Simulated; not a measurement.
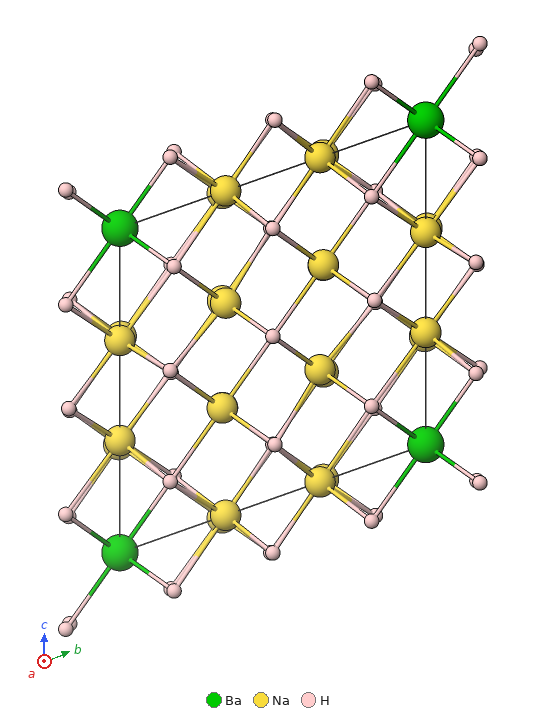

We look at a ball-and-stick model of the crystal along the a axis. Atoms at the boundary of the simulation cell (the box) are drawn once for each face, edge or corner they touch. Some atoms of the next cells are drawn as well.

Cell: a = 10.12 Å, b = 10.12 Å, c = 10.12 Å, α = 60.00°, β = 60.00°, γ = 60.00°.

The composition is BaNa26H27.

Question: State the lattice type.

Answer: Face-centred cubic.

Question: What are the neighbours of Ba?

Answer: Six H in an octahedral arrangement at about 2.5 Å.

Question: How many neighbours does Na have, and of what kind?

Answer: Six H in a distorted octahedral arrangement at about 2.3 to 2.5 Å.

Question: Does the bonding give isolated units, chains, sheets or a framework?

Answer: The bonds build a three-dimensional framework.

It goes back to a structure listed in the Materials Project, repeated into a supercell with a point defect put in. The atoms were relaxed in a fixed cell with the program, DFT, PBE, plane-wave PAW, scalar-relativistic.

Time and hardware: the run behind this (54 atoms in its input) took 2.7 min of wall time on one thread of Arm Neoverse V2. Launch command: `dft run input.yaml --threads 1 --pin off --max-ram 3072MiB --backend cpu --events-out ev --progress --plain --runs-dir out`. The host was shared, so the time is rough. The program was a development build.
